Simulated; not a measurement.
Consider K.

The calculation's input:

```
crystal:
  lattice:
    - [-2.222732712, 2.222732712, 8.0991533927]
    - [2.222732712, -2.222732712, 8.0991533927]
    - [2.222732712, 2.222732712, -8.0991533927]
  atoms:
    - { symbol: K, position: [0.5, 0.5, 0.0] }
    - { symbol: K, position: [0.25, 0.75, 0.5] }
hamiltonian:
  xc: pbe
  pseudopotentials: { kind: paw }
kpoints:
  mp_grid: { grid: [9, 9, 9] }
scf:
  occupations: { method: fermi_dirac, width: 0.05 }
output:
  forces: true
  stress: true
  eigenvalues: true
  write_density: true
  write_potential: true
  elf: true
  volumetric_format: npy
```

Run with:

```sh
dft run input.yaml --threads 2 --pin off --max-ram 5120MiB --backend cpu --events-out ev --progress --plain --runs-dir out
```

Below, planes, directions and counts refer to the conventional cell (a = 4.45 Å, b = 4.45 Å, c = 16.20 Å, α = 90.00°, β = 90.00°, γ = 90.00°).

Space group I4₁/amd; a cell that goes back to a database of computed crystals (as listed there, or changed since), not necessarily the ambient phase.

The calculation used an electronic-structure code, Kohn-Sham DFT of a periodic cell, PBE, built-in PAW.

Question: What will maps of the valence pseudo-density and electron localisation function show?

Answer: K–K (4.45 Å): the density is about 0.02 e/Å³ at the midpoint; the ELF is about 0.15 at the midpoint: no localised pair shows between them.

Question: Does the calculation make it a metal, or give it a gap?

Answer: It is gapless in this calculation (a metal or semimetal).

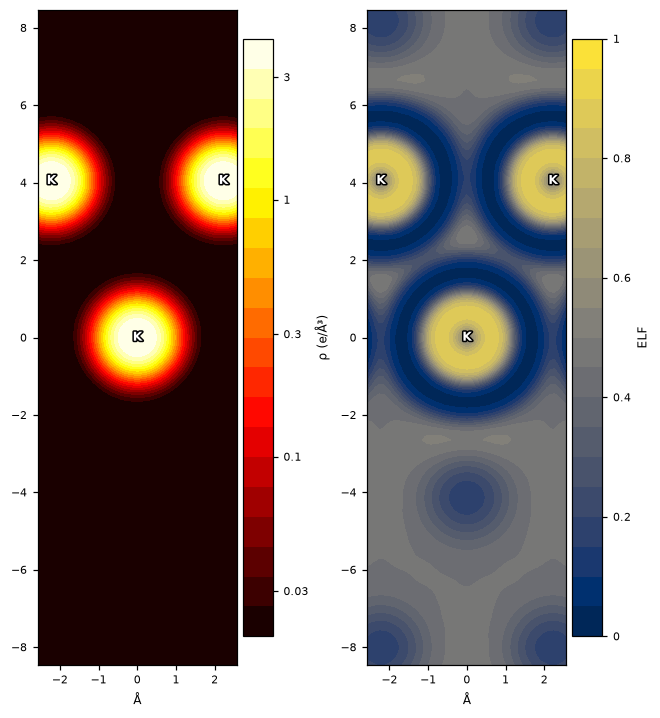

Computed valence pseudo-density and electron localisation function on the (100) plane of the conventional cell, in this order. 

In a PAW calculation such maps are meaningful between the atoms, not at the nuclei.

The PBE single point behind this (2 atoms in its input) took 6.9 s on 2 threads of Intel Xeon at 2.7 GHz, with a peak memory of 0.5 GiB. The host was shared with other jobs. The program was a development build.
